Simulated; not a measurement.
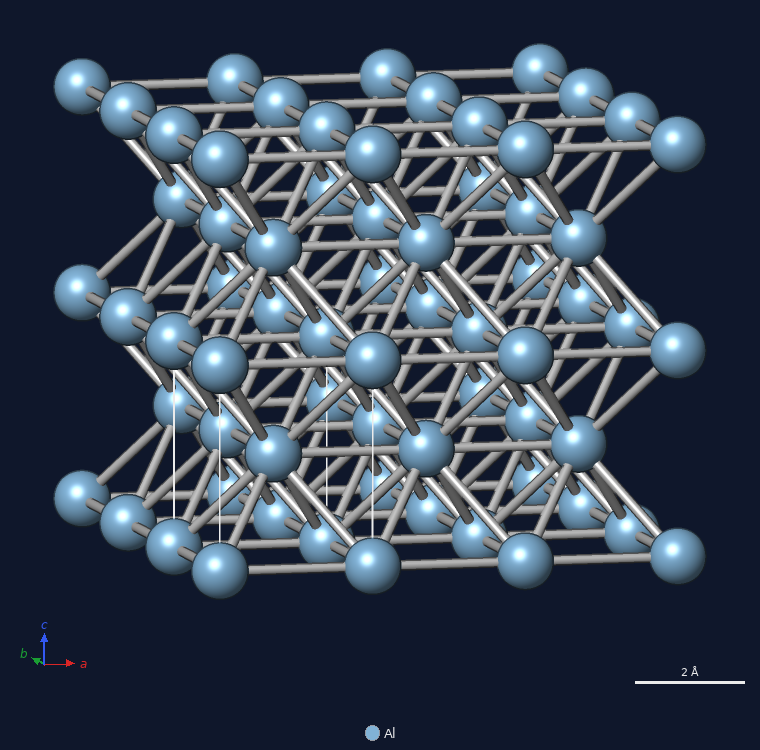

Figure 1. The input geometry (ball-and-stick view of the reduced cell, repeated 3 × 3 × 2, seen slightly off an axis). Near neighbours in the crystal (not all of them lie inside the picture): Al has 12 Al at 2.72 to 2.88 Å.

**Single-point calculation, with input and output: Al**

Al (2 atoms in the cell), computed with DFT, PBE, plane waves, PAW, no spin polarisation.

The structure derives from a Materials Project entry.

## What the program printed
```
Warning: basis.ecutwfc = 250.34475346308957 eV is below the records' recommended 420 eV, and the density's cutoff is lower with it unless basis.ecutrho_ratio is high enough to keep the records' density cutoff: compare with a run at a higher cutoff
Engine: dft, aarch64-unknown-linux-gnu
Pseudopotentials: kind: paw
Pseudopotential: Al, paw, valence charge 3, recommended cutoff 420 eV (normal), Al.paw
Functional definition: PBE
  parameter kappa = 0.804
  parameter beta = 0.06672455060314922
  exchange = pbe_x(kappa = kappa, mu = beta*pi^2/3)
  correlation = pbe_c(beta = beta)
Crystal: 2 atoms, lattice volume = 31.592 Å³
Basis set: ecut = 250.34475346308957 eV, 277 PW (Γ), exchange–correlation on 40×40×30 points (8 copies of the dense FFT grid, shifted against one another)
Bands: 7, of which v1, the nominal top of the filled ones, is band 3 counted from 1 (2 counted from 0)
Symmetry: 8 space group operations
Space group: C2/m (ITA 12), of the structure as read, at distance tolerance 3.2e-5 Å
k-points: 365 of 1296
Non-local potential: Al, projectors of the file, l = 0: 2, l = 1: 2, l = 2: 1
PAW form: soft (Blöchl's): semilocal exchange-correlation on the pseudo side does not see the compensation charge
PAW one-centre angular grid: Al, 110 points (default); XC on 64 Gauss nodes
Initial density: superposition of atomic densities (neutral atoms: chi_scale 0, normalization atom), corrected by the library's trained network
Initial wavefunctions: pseudopotential atomic-orbital guess
Functional: x = pbe(κ = 0.804, μ = 0.2195149727645171), c = pbe(β = 0.06672455060314922)
SCF iter   1: F=—  HF=-1074.727819 eV  |F-HF|=—  |Δ(HF+E_count)|=         —  Δρ=2.07e-3  dr2=2.27e-4  ethr=1.77e-3  ⟨swp⟩=8.9  Hψ=15496  notcnv=1
preconditioner: auto → none  [metal: Δε(μ)=0.017 eV  Ē_g=9.226 eV  σ=0.100 eV  W_gap=0.10  n_scr=2 (ndim 8)  ℏωp=16.2 eV  f_vac=0.000  D(μ)=0.51/eV (n_scr^D=2)  sad-step TF]
SCF iter   2: F=—  HF=-1074.728910 eV  |F-HF|=—  |Δ(HF+E_count)|=   1.09e-3  Δρ=1.12e-3  dr2=8.20e-5  ethr=3.79e-6  ⟨swp⟩=3.6  Hψ=5623  notcnv=0  defer=18
iter 3 solved again at ethr=5.46e-9 eV; its pass at ethr=1.37e-6 eV (dr2=3.27e-7 eV) is discarded
SCF iter   3: F=—  HF=-1074.729200 eV  |F-HF|=—  |Δ(HF+E_count)|=   2.90e-4  Δρ=3.37e-5  dr2=2.91e-7  ethr=5.46e-9  ⟨swp⟩=4.4  Hψ=9670  notcnv=1  defer=7
eigensolver tolerance schedule: the retry pair's looser diagonalisation over-reported the residual by 0.12 of it (diagonalisation noise at 0.12 of the residual, at the tolerance the schedule requests for it); recorded, not acted on — ethr = c·dr2/N_el stays at c = 1.0e-1
iter 4 did not close the SCF: its close was put off for the readings that it lacked (scf_convergence_deferred on its scf_iter line)
SCF iter   4: F=-1074.729200 eV  HF=-1074.729200 eV  |F-HF|=1.18e-8  |Δ(HF+E_count)|=   5.17e-8  Δρ=7.59e-6  dr2=5.35e-9  ethr=4.85e-9  ⟨swp⟩=2.0  Hψ=3695  notcnv=0  defer=5
iter 5 did not close the SCF: its close was put off for the readings that it lacked (scf_convergence_deferred on its scf_iter line)
SCF iter   5: F=-1074.729200 eV  HF=-1074.729200 eV  |F-HF|=1.22e-10  |Δ(HF+E_count)|=   1.57e-8  Δρ=1.12e-6  dr2=2.30e-10  ethr=8.92e-11  ⟨swp⟩=4.0  Hψ=5780  notcnv=0  defer=4
SCF iter   6: F=-1074.729200 eV  HF=-1074.729200 eV  |F-HF|=4.55e-13  |Δ(HF+E_count)|=  1.30e-10  Δρ=1.23e-7  dr2=4.62e-12  ethr=3.83e-12  ⟨swp⟩=2.1  Hψ=3709  notcnv=0  defer=5
the search or the solves at the SCF's close seem to have found levels that the self-consistency loop had missed (the run counts 8). By its estimate they hold under 1e-12 electrons; where the run keeps them, the occupations were computed again with them
SCF 1 converged in 6 iterations: F = -1074.729200 eV  dr2 = 4.62e-12
  Residual-converged pass: ⟨swp⟩=2.0  Hψ=3562  notcnv=0  max |occ|·‖R‖ = 6.5e-6 eV (tolerance 6.7e-6 eV)  dr2=4.98e-12  dr2_onsite=1.15e-12  max |Δocc| = 3.8e-10
  greatest PAW one-centre occupation: 0.453 electrons in one spin orbital (limit 2), on the Al atom at site 1 (counted from 0), in its partial waves of l = 0
```

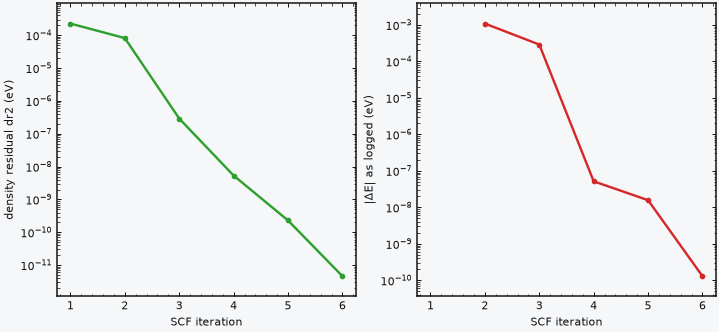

Figure 2. Convergence of the self-consistent field: density residual dr2 and size of the energy change against the SCF iteration. The residual falls at every step.

```
SCF converged after 6 iterations
Free energy (F): -1074.729200 eV
Harris-Foulkes:  -1074.729200 eV  (|F-HF|=4.55e-13)
Internal energy: -1074.726659 eV  (E = F + TS)
E sigma→0 (E₀):  -1074.727930 eV
Entropy (-TS):   -0.002541 eV (-1.270 meV/atom)
Fermi energy:    8.452972 eV
--- Per-component energies (eV) ---
  E_band       = 23.398556
  E_kinetic    = 46.670138
  E_local      = 21.193509  (includes V_loc(G=0)·N_el)
  E_nonlocal   = 21.317185
  E_hartree    = 0.223279
  E_xc         = -80.037219
  E_vxc        = -58.667843  (∫ρ·V_xc dr)
  E_paw        = -934.951998  (= ΣΔE_a)
  E_vpaw       = -7.560961  (= ΣTr[D̂ρ^β])
  E_aug_tail   = -0.000031  (compensation charges beyond the density's cutoff)
  E_ewald      = -149.141523
  E_smearing   = -0.002541  (= −TS)
  E_closure    = -0.000000  (closes the sum)
  Σ components = -1074.729200   (vs F -1074.729200, Δ=0.00e0)
--- Forces (eV/Å), atoms counted from 1 ---
  atom   1  Al    -0.00000000     0.00000000     0.00000000
  atom   2  Al    -0.00000000     0.00000000     0.00000000
  max |Σ_I F_I| component: 5.92e-31 eV/Å
--- Stress (GPa, compression-positive) ---
        8.764703       0.000000       0.036463
        0.000000       8.767632      -0.000000
        0.036463      -0.000000       2.341438
  P = ⅓ Tr σ = 6.6246 GPa (66.246 kbar)
--- Band table (eV; the first three rows and the last of 365) ---
  k-point 0: bands = ["-3.0235", "6.0222", "7.5194", "13.3729", "13.4279", "14.1587", "17.2725"]
  k-point 1: bands = ["-2.8956", "6.1464", "7.6398", "11.6622", "13.3677", "15.3750", "18.2330"]
  k-point 2: bands = ["-2.5135", "6.4780", "7.9905", "10.1566", "12.0609", "17.5755", "18.6772"]
  k-point 364: bands = ["1.6922", "2.7628", "5.5748", "6.6188", "15.2598", "16.2153", "19.1729"]
```

The run was set up as follows.

## Input
```yaml
crystal:
  lattice:
    - [3.8482904239, 0.0, 0.004719914]
    - [0.0, 3.8482933184, 0.0]
    - [-1.92151654, 0.0, 2.1308580725]
  atoms:
    - { symbol: Al, position: [0.0, 0.0, 0.0] }
    - { symbol: Al, position: [0.5, 0.5, 0.0] }
basis:
  ecutwfc: "18.4 Ry"
kpoints:
  mp_grid: { grid: [9, 9, 16] }
hamiltonian:
  xc: pbe
scf:
  occupations: { method: gaussian, width: 0.1 }
  eigensolver: { kind: davidson }
output:
  forces: true
  eigenvalues: true
  stress: true
```

Command:
```bash
dft run input.yaml --threads 4 --pin off --max-ram 8192MiB --backend cpu --events-out ev --progress --plain --runs-dir out
```

## Results in brief

| quantity | value |
| --- | --- |
| outcome | converged |
| space group (tolerance 0.01 Å) | I4/mmm (139) |
| electrons treated | 6 |
| free energy | −1074.7292 eV |
| Fermi energy | 8.453 eV |
| gap on the k-point mesh | none (metallic) |
| pressure | 6.62 GPa |
| largest force (length of the vector) | under 0.001 eV/Å |
| hardware | 4 threads of Arm Neoverse V2, 128 GiB of memory available, shared host |
| wall time | 1.2 s (CPU time 3.3 s) |
| peak memory | 0.28 GiB |

## Remarks

Settings noted for this run: scf.eigensolver.kind set to davidson; basis.ecutwfc set to 18.4 Ry (from 420). These settings are looser than, or depart from, a standard set-up, so the numbers are not reference values for this system. Warnings of the run: the cutoff is below the recommended one.
